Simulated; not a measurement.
# CaMg2Bi2: further runs on the relaxed cell

Aim: for CaMg2Bi2, compare with the cell as listed and compute the optical spectrum.

Computed with an electronic-structure code (DFT PBE, scalar-relativistic, plane waves, PAW, unless a step's input says otherwise).

## 1. The structure to begin with

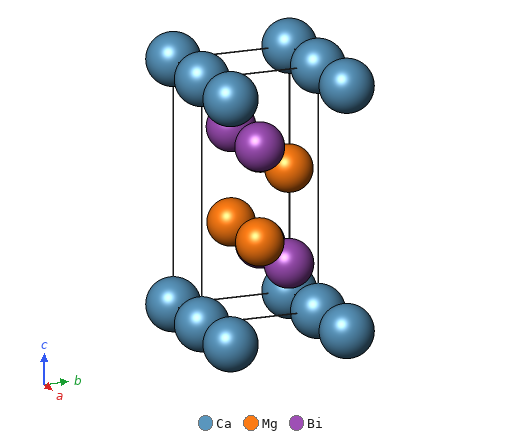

Start, viewed slightly off an axis; calcium blue, magnesium orange, bismuth purple. 2×1×1 cells are drawn. Atoms on the faces are drawn again on the opposite ones.

Coordinates:

```
Ca Mg Bi
1.0
     4.79003    0.00000    0.00000
    -2.39502    4.14829    0.00000
     0.00000    0.00000    7.73112
Ca Mg Bi
1 2 2
Direct
  0.00000 0.00000 0.00000
  0.33333 0.66667 0.62801
  0.66667 0.33333 0.37199
  0.33333 0.66667 0.23952
  0.66667 0.33333 0.76048
```

This cell was relaxed beforehand with the same method: volume 30.72 Å³/atom, gap on the mesh 0.44 eV.

## 2. Back to the database's cell

File input.yaml:

```yaml
crystal:
  lattice:
    - [4.73, 0.0, 0.0]
    - [-2.365, 4.0963001599, 0.0]
    - [0.0, 0.0, 7.68]
  atoms:
    - { symbol: Ca, position: [0.0, 0.0, 0.0] }
    - { symbol: Mg, position: [0.3333333333, 0.6666666667, 0.6299] }
    - { symbol: Mg, position: [0.6666666667, 0.3333333333, 0.3701] }
    - { symbol: Bi, position: [0.3333333333, 0.6666666667, 0.2422] }
    - { symbol: Bi, position: [0.6666666667, 0.3333333333, 0.7578] }
basis:
  ecutwfc: 420
kpoints:
  mp_grid: { grid: [9, 9, 6] }
hamiltonian:
  xc: pbe
scf:
  occupations: { method: gaussian, width: 0.02 }
output:
  forces: true
  stress: true
  eigenvalues: true
  populations: true
```

Started as:

```
> dft run input.yaml --threads 1 --pin off --max-ram 2560MiB --backend cpu --events-out ev --progress --plain --runs-dir out
```

Log, shortened:

```text
Warning: RAYON_NUM_THREADS=1 ignored (pool sized by the plan → 1); use --threads N
[...]
Pseudopotentials: kind: paw
Pseudopotential: Ca, paw, valence charge 10, recommended cutoff 420 eV (normal), Ca.paw
Pseudopotential: Mg, paw, valence charge 10, recommended cutoff 420 eV (normal), Mg.paw
Pseudopotential: Bi, paw, valence charge 15, recommended cutoff 420 eV (normal), Bi.paw
Functional definition: PBE
[...]
Crystal: 5 atoms, lattice volume = 148.804 Å³
Basis set: ecut = 420 eV, 2875 PW (Γ), exchange–correlation on 64×64×108 points (8 copies of the dense FFT grid, shifted against one another)
Bands: 36, of which v1, the nominal top of the filled ones, is band 30 counted from 1 (29 counted from 0)
Symmetry: 12 space group operations
Space group: P-3m1 (ITA 164), of the structure as read, at distance tolerance 5.3e-5 Å
k-points: 62 of 486
[...]
SCF iter   1: F=—  HF=-30460.323786 eV  |F-HF|=—  |Δ(HF+E_count)|=         —  Δρ=2.05e-3  dr2=1.39e-2  ethr=1.77e-3  ⟨swp⟩=10.2  Hψ=12321  notcnv=0
[...]
SCF iter   7: F=-30460.322546 eV  HF=-30460.322546 eV  |F-HF|=2.71e-8  |Δ(HF+E_count)|=   3.33e-7  Δρ=4.84e-6  dr2=6.37e-8  ethr=1.67e-10  ⟨swp⟩=10.1  Hψ=10767  notcnv=0
[...]
SCF converged after 7 iterations
Free energy (F): -30460.322546 eV
[...]
E sigma→0 (E₀):  -30460.322546 eV
Fermi energy:    8.005940 eV
[...]
--- Forces (eV/Å), atoms counted from 1 ---
  atom   1  Ca    -0.00000000     0.00000000     0.00000000
  atom   2  Mg     0.00000000     0.00000000    -0.05198830
  atom   3  Mg     0.00000000    -0.00000000     0.05198830
  atom   4  Bi     0.00000000     0.00000000    -0.15078997
  atom   5  Bi    -0.00000000    -0.00000000     0.15078997
[...]
--- Stress (GPa, compression-positive) ---
        1.454942       0.000000       0.000000
        0.000000       1.454942      -0.000000
       -0.000000      -0.000000       1.098321
  P = ⅓ Tr σ = 1.3361 GPa (13.361 kbar)
--- Band table (eV; the first three rows and the last of 62) ---
[...]
--- Löwdin populations: 5 sites ---
  site symbol       q [e]
     0     Ca      8.4388
     1     Mg      8.7133
     2     Mg      8.7133
     3     Bi     16.7505
     4     Bi     16.7505
  spilling = 0.010561 (of n_electrons = 60.000000)
```

Wall time 20 s (1 thread of Arm Neoverse V2, shared host); peak memory 0.51 GiB.

Per atom:

```
atom  Löwdin electrons
 Ca1              8.44
 Mg2              8.71
 Mg3              8.71
 Bi4             16.75
 Bi5             16.75
```

The Löwdin counts miss 0.63 of the 60 electrons, which the atomic orbitals do not span, so they are no charges.

## 3. The listed cell with its atoms relaxed

input.yaml, as its differences from that of step 2:

```diff
@@ -23,2 +23,5 @@
   eigenvalues: true
-  populations: true
+relax:
+  adjacent_minimum: "off"
+  f_tol: 0.01
+  max_steps: 40
```

Started as:

```
> dft run input.yaml --threads 1 --pin off --max-ram 2560MiB --backend cpu --events-out ev --progress --plain --runs-dir out
```

Log, shortened:

```text
Warning: output.stress: scf.convergence.dr2_threshold = 1e-7 eV (the SCF's general default) is looser than the 5e-10 eV advised for a printed stress (1e-10 eV for each atom of the cell: 5). What an SCF threshold leaves in a stress goes as its square root, and in the free energy as the [...]
Warning: RAYON_NUM_THREADS=1 ignored (pool sized by the plan → 1); use --threads N
[...]
[... 5 set-up lines as earlier in the session ...]
[...]
Crystal: 5 atoms, lattice volume = 148.804 Å³
Basis set: ecut = 420 eV, 2875 PW (Γ), exchange–correlation on 64×64×108 points (8 copies of the dense FFT grid, shifted against one another)
Bands: 36, of which v1, the nominal top of the filled ones, is band 30 counted from 1 (29 counted from 0)
[... 1 set-up line as earlier in the session ...]
[...]
--- Forces (eV/Å), atoms counted from 1 ---
  atom   1  Ca     0.00000000     0.00000000     0.00000000
  atom   2  Mg    -0.00000000     0.00000000    -0.00288475
  atom   3  Mg     0.00000000    -0.00000000     0.00288475
  atom   4  Bi    -0.00000000     0.00000000    -0.00023004
  atom   5  Bi    -0.00000000    -0.00000000     0.00023004
[...]
--- Stress (GPa, compression-positive) ---
        1.355900       0.000000       0.000000
       -0.000000       1.355900      -0.000000
       -0.000000      -0.000000       0.917011
  P = ⅓ Tr σ = 1.2096 GPa (12.096 kbar)
--- Band table (eV; the first three rows and the last of 62) ---
[...]
--- Relaxed structure (4 steps of the walk, 4 accepted, 0 SCFs on fresh bases) ---
  F+E_penalty+E_count = -30460.32807207 eV   max|allowed force component| = 2.885e-3 eV/Å
  atoms:
    - { symbol: Ca, position: [-8.130532528288956e-35, -3.134421907913701e-36, 1.1293772630057337e-20] }
    - { symbol: Mg, position: [0.3333333333333333, 0.6666666666666666, 0.6272660883725062] }
    - { symbol: Mg, position: [0.6666666666666666, 0.3333333333333333, 0.37273391162749364] }
    - { symbol: Bi, position: [0.3333333333333333, 0.6666666666666666, 0.2384234705000529] }
    - { symbol: Bi, position: [0.6666666666666666, 0.3333333333333333, 0.7615765294999469] }
```

It took 57 s on 1 thread of Arm Neoverse V2, shared host; peak memory 0.54 GiB.

The steps of the relaxation:

| step | energy from step 1 (eV/cell) | largest force component (eV/Å) |
| --- | --- | --- |
| 1 | 0.0000 | 0.1506 |
| 2 | -0.0038 | 0.0982 |
| 3 | -0.0055 | 0.0123 |
| 4 | -0.0055 | 0.0029 |

Step 1 is the start.

## 4. Again, with preconditioner local_kerker

File input.yaml:

```yaml
crystal:
  lattice:
    - [4.73, 0.0, 0.0]
    - [-2.365, 4.0963001599, 0.0]
    - [0.0, 0.0, 7.68]
  atoms:
    - { symbol: Ca, position: [0.0, 0.0, 0.0] }
    - { symbol: Mg, position: [0.3333333333, 0.6666666667, 0.6272660884] }
    - { symbol: Mg, position: [0.6666666667, 0.3333333333, 0.3727339116] }
    - { symbol: Bi, position: [0.3333333333, 0.6666666667, 0.2384234705] }
    - { symbol: Bi, position: [0.6666666667, 0.3333333333, 0.7615765295] }
basis:
  ecutwfc: 420
kpoints:
  mp_grid: { grid: [9, 9, 6] }
hamiltonian:
  xc: pbe
scf:
  occupations: { method: gaussian, width: 0.02 }
  mixing: { preconditioner: local_kerker }
output:
  forces: true
  eigenvalues: true
  stress: true
```

Started as:

```
> dft run input.yaml --threads 1 --pin off --max-ram 2560MiB --backend cpu --events-out ev --progress --plain --runs-dir out
```

Log, shortened:

```text
Warning: RAYON_NUM_THREADS=1 ignored (pool sized by the plan → 1); use --threads N
[...]
[... 5 set-up lines as earlier in the session ...]
[...]
Crystal: 5 atoms, lattice volume = 148.804 Å³
Basis set: ecut = 420 eV, 2875 PW (Γ), exchange–correlation on 64×64×108 points (8 copies of the dense FFT grid, shifted against one another)
Bands: 36, of which v1, the nominal top of the filled ones, is band 30 counted from 1 (29 counted from 0)
[... 2 set-up lines as earlier in the session ...]
k-points: 62 of 486
[...]
SCF iter   1: F=—  HF=-30460.329251 eV  |F-HF|=—  |Δ(HF+E_count)|=         —  Δρ=2.06e-3  dr2=1.42e-2  ethr=1.77e-3  ⟨swp⟩=10.2  Hψ=12344  notcnv=0  defer=1
[...]
SCF iter   7: F=-30460.328072 eV  HF=-30460.328072 eV  |F-HF|=9.44e-9  |Δ(HF+E_count)|=   2.97e-8  Δρ=1.77e-6  dr2=1.23e-8  ethr=1.67e-10  ⟨swp⟩=9.2  Hψ=10489  notcnv=0
[...]
SCF converged after 7 iterations
Free energy (F): -30460.328072 eV
[...]
E sigma→0 (E₀):  -30460.328072 eV
Fermi energy:    7.987034 eV
[...]
--- Forces (eV/Å), atoms counted from 1 ---
  atom   1  Ca    -0.00000000     0.00000000     0.00000000
  atom   2  Mg    -0.00000000     0.00000000    -0.00292579
  atom   3  Mg    -0.00000000    -0.00000000     0.00292579
  atom   4  Bi     0.00000000     0.00000000    -0.00023228
  atom   5  Bi     0.00000000    -0.00000000     0.00023228
[...]
--- Stress (GPa, compression-positive) ---
        1.355917       0.000000      -0.000000
        0.000000       1.355917      -0.000000
        0.000000      -0.000000       0.917051
  P = ⅓ Tr σ = 1.2096 GPa (12.096 kbar)
--- Band table (eV; the first three rows and the last of 62) ---
[...]
```

It took 16 s on 1 thread of Arm Neoverse V2, shared host; peak memory 0.52 GiB.

```
    run     ending  energy change  pressure (GPa)  gap (eV)  force (eV/Å)  cycles               time
 step 3  converged              0             1.2      0.60          0.00       -  57 s (other work)
variant  converged   0.0 meV/atom             1.2      0.60          0.00       7               16 s
```

With the changed mixing the energy agrees within 0.5 meV/atom.

## 5. Optical spectrum

File input.yaml:

```yaml
crystal:
  lattice:
    - [4.7900348947, 0.0, 0.0]
    - [-2.3950174474, 4.1482919038, 0.0]
    - [0.0, 0.0, 7.7311223084]
  atoms:
    - { symbol: Ca, position: [0.0, 0.0, 0.0] }
    - { symbol: Mg, position: [0.3333333333, 0.6666666667, 0.6280055637] }
    - { symbol: Mg, position: [0.6666666667, 0.3333333333, 0.3719944363] }
    - { symbol: Bi, position: [0.3333333333, 0.6666666667, 0.2395207045] }
    - { symbol: Bi, position: [0.6666666667, 0.3333333333, 0.7604792955] }
basis:
  ecutwfc: 420
kpoints:
  mp_grid: { grid: [9, 9, 6] }
hamiltonian:
  xc: pbe
scf:
  occupations: { method: gaussian, width: 0.02 }
  n_extra_bands: 20
output:
  forces: false
  stress: false
  eigenvalues: true
  optics: { e_range: [0, 14], sigma: 0.1, nscf_kmesh: { grid: [14, 14, 9] } }
checkpoint:
  read: start.run
  write: ck
  compress: false
  write_wavefunctions: false
  write_every: 100000
```

Started as:

```
> dft run input.yaml --threads 1 --pin off --max-ram 2560MiB --backend cpu --events-out ev --progress --plain --runs-dir out
```

Log:

```text
Warning: checkpoint.read: basis.xc_grid differs: saved 2, current 1 (points along each axis for each point of the dense box; where the key is left out runs that use forces, runs that use the stress, dielectric runs by a finite field, finite-displacement phonons, runs of phonons.displacement_patterns under a GGA or a meta-GGA, phonons by method: dfpt, dielectric runs by the response, runs on support functions, runs on PAW files under a meta-GGA or a hybrid on one, runs at kind: all_electron or under a hybrid on a GGA, runs under a text's formulas of a gradient, and runs on PAW files that evaluate rPW86 or Becke's exchange or LYP's correlation can take a finer level, which can go by the root key accuracy; a number is taken as typed: the saved number, typed, holds this deck to the state's level, where the deck is accepted there); the SCF iterates at this deck's level from the saved density; a trajectory continued from that state goes on on another energy surface; basis.xc_grid: 2, typed and accepted, keeps it on the saved one
Warning: RAYON_NUM_THREADS=1 ignored (pool sized by the plan → 1); use --threads N
scf.n_extra_bands = 20 over 30 filled bands (N_el = 60.0): the run solves 50 bands
Engine: dft, aarch64-unknown-linux-gnu
[... 5 set-up lines as earlier in the session ...]
  parameter kappa = 0.804
  parameter beta = 0.06672455060314922
  exchange = pbe_x(kappa = kappa, mu = beta*pi^2/3)
  correlation = pbe_c(beta = beta)
Crystal: 5 atoms, lattice volume = 153.621 Å³
Basis set: ecut = 420 eV, 2977 PW (Γ)
Bands: 50, of which v1, the nominal top of the filled ones, is band 30 counted from 1 (29 counted from 0)
[... 1 set-up line as earlier in the session ...]
Space group: P-3m1 (ITA 164), of the structure as read, at distance tolerance 5.4e-5 Å
k-points: 62 of 486
Non-local potential: Ca, projectors of the file, l = 0: 3, l = 1: 2, l = 2: 2
Non-local potential: Mg, projectors of the file, l = 0: 3, l = 1: 2, l = 2: 1
Non-local potential: Bi, projectors of the file, l = 0: 2, l = 1: 2, l = 2: 2, l = 3: 2
PAW form: soft (Blöchl's): semilocal exchange-correlation on the pseudo side does not see the compensation charge
PAW one-centre angular grid: Ca, 110 points (default); XC on 64 Gauss nodes
PAW one-centre angular grid: Mg, 110 points (default); XC on 64 Gauss nodes
PAW one-centre angular grid: Bi, 590 points (default); XC on 64 Gauss nodes
Initial density: read from a saved state, or passed on in memory by an earlier SCF of this step, an earlier step, the calling program or the single point that the run made first
Initial wavefunctions: pseudopotential atomic-orbital guess
Functional: x = pbe(κ = 0.804, μ = 0.2195149727645171), c = pbe(β = 0.06672455060314922)
iter 1 solved again at ethr=2.18e-6 eV; its pass at ethr=3.10e-3 eV (dr2=1.31e-3 eV) is discarded
SCF iter   1: F=—  HF=-30460.346513 eV  |F-HF|=—  |Δ(HF+E_count)|=         —  Δρ=4.92e-6  dr2=6.21e-8  ethr=2.18e-6  ⟨swp⟩=8.0  Hψ=25139  notcnv=0  defer=4
eigensolver tolerance schedule: the retry pair's looser diagonalisation over-reported the residual by 21103.14 of it (diagonalisation noise at an unbounded share of the residual, at the tolerance the schedule requests for it); recorded, not acted on — ethr = c·dr2/N_el stays at c = 1.0e-1
preconditioner: auto → Resta (q_TF=auto, 2.333 Å⁻¹)  ε∞=2.5  [insulator: Δε(μ)=0.440 eV  Ē_g=9.674 eV  σ=0.020 eV  W_gap=1.00  n_scr=34 (ndim 8)  ℏωp=12.0 eV  f_vac=0.022  D(μ)=0.00/eV (n_scr^D=0)  ε∞_Penn≈2.5]
SCF iter   2: F=—  HF=-30460.346519 eV  |F-HF|=—  |Δ(HF+E_count)|=   5.81e-6  Δρ=3.16e-6  dr2=3.25e-8  ethr=1.03e-10  ⟨swp⟩=4.0  Hψ=6982  notcnv=0  defer=3
SCF iter   3: F=—  HF=-30460.346519 eV  |F-HF|=—  |Δ(HF+E_count)|=   5.09e-9  Δρ=1.99e-6  dr2=1.06e-8  ethr=5.42e-11  ⟨swp⟩=2.0  Hψ=3258  notcnv=0  defer=3
SCF iter   4: F=—  HF=-30460.346519 eV  |F-HF|=—  |Δ(HF+E_count)|=   1.32e-8  Δρ=9.03e-7  dr2=1.77e-9  ethr=1.76e-11  ⟨swp⟩=2.0  Hψ=3482  notcnv=0  defer=3
SCF iter   5: F=—  HF=-30460.346519 eV  |F-HF|=—  |Δ(HF+E_count)|=  1.93e-10  Δρ=6.04e-7  dr2=8.86e-10  ethr=2.96e-12  ⟨swp⟩=2.0  Hψ=3985  notcnv=0  defer=3
SCF iter   6: F=—  HF=-30460.346519 eV  |F-HF|=—  |Δ(HF+E_count)|=  8.73e-11  Δρ=3.38e-7  dr2=2.46e-10  ethr=1.48e-12  ⟨swp⟩=2.0  Hψ=3153  notcnv=0  defer=3
SCF iter   7: F=—  HF=-30460.346519 eV  |F-HF|=—  |Δ(HF+E_count)|=  5.82e-11  Δρ=8.08e-8  dr2=1.14e-11  ethr=1.00e-12  ⟨swp⟩=1.3  Hψ=3086  notcnv=0  defer=3
SCF iter   8: F=-30460.346519 eV  HF=-30460.346519 eV  |F-HF|=1.46e-11  |Δ(HF+E_count)|=  1.09e-11  Δρ=1.04e-8  dr2=1.60e-13  ethr=1.00e-12  ⟨swp⟩=5.5  Hψ=8062  notcnv=0
SCF 1 converged in 8 iterations: F = -30460.346519 eV  dr2 = 1.60e-13
NSCF: frozen V_eff on 184 k-points
Optics k sum: 0 of 184 k-points
Optics k sum: 10 of 184 k-points
Optics k sum: 19 of 184 k-points
Optics k sum: 28 of 184 k-points
Optics k sum: 37 of 184 k-points
Optics k sum: 46 of 184 k-points
Optics k sum: 56 of 184 k-points
Optics k sum: 65 of 184 k-points
Optics k sum: 74 of 184 k-points
Optics k sum: 83 of 184 k-points
Optics k sum: 92 of 184 k-points
Optics k sum: 102 of 184 k-points
Optics k sum: 111 of 184 k-points
Optics k sum: 120 of 184 k-points
Optics k sum: 129 of 184 k-points
Optics k sum: 138 of 184 k-points
Optics k sum: 148 of 184 k-points
Optics k sum: 157 of 184 k-points
Optics k sum: 166 of 184 k-points
Optics k sum: 175 of 184 k-points
Optics k sum: 184 of 184 k-points
Optics k sum: 0 of 184 k-points
```

Wall time 8.5 min (1 thread of Arm Neoverse V2, shared host).

start.run is the saved state of the run that this one goes on from; the log says what is read from it.

It was stopped at the time limit.

## 6. Summary of results

```
                                                     quantity                                                      value
                                                  listed cell  4.8 meV/atom above the relaxed cell, 1.3 GPa, gap 0.57 eV
                                   listed cell, atoms relaxed  3.7 meV/atom above the relaxed cell, 1.2 GPa, gap 0.60 eV
step 4, run with preconditioner local_kerker (against step 3)                                               0.0 meV/atom
```

In words: Held at the listed cell, the crystal is under 1.2 GPa and lies 3.7 meV/atom higher. These runs have no spin-orbit coupling; with Bi it would split and shift bands.
